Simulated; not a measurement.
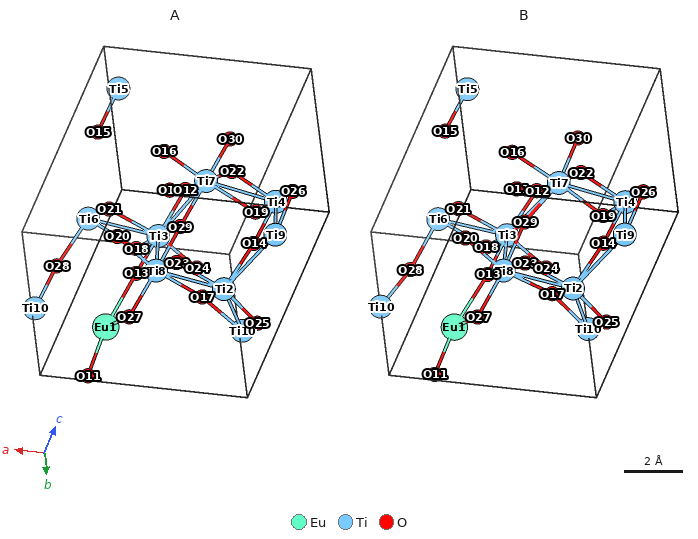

Two geometries of a defect cell of composition EuTi9O20 (cell charge −1), drawn at one scale. One is the start of a relaxation, the other its converged end. A ball-and-stick model of the cell of the calculation (origin shifted), seen from a free direction.

These are results of an electronic-structure code, DFT PBE+U, scalar-relativistic, plane waves, PAW, not measurements. Set-up: plane-wave cutoff 420 eV; k-point mesh 2 × 2 × 2; occupations gaussian; smearing width 0.02 eV; mesh shifted by (0.5, 0.5, 0.5); U Eu 6.0 eV; collinear spin; atoms relaxed in a fixed cell; force threshold 0.03 eV/Å; at most 40 steps.

Question: Which one is relaxed?

Answer: Structure A is the relaxed one. The largest move is that of O29, 0.24 Å roughly along [−3 −1 −3]. By element the largest moves are O 0.24 Å, Ti 0.15 Å, Eu 0.06 Å. The cell doesn't change. Near-neighbour distances that change, for instance: Ti10–O16 2.082 → 1.948 Å, Ti7–O16 2.034 → 1.903 Å, Ti7–O19 1.919 → 2.038 Å, Ti10–O17 1.900 → 1.991 Å. Among the angles between lasting bonds that change: Ti7–O16–Ti10 173.1° → 167.0°, Ti6–O19–Ti7 156.5° → 160.1°, Eu1–O16–Ti10 93.1° → 96.4°. After 8 accepted moves (9 points after the start) the energy has fallen by 0.648 eV per cell of the calculation. The largest force component goes from 2.3 to 0.025 eV/Å. 1 step only repeated the SCF at the same geometry. The run took 7.7 min on 8 threads of Arm Neoverse V1, with other jobs on the host, peak memory 2.2 GiB.

Limits of the set-up: the periodic images lie only 7.7 Å apart, so the values are limited by the cell's size; the cell is charged, on a uniform background, and energies carry no finite-size correction.
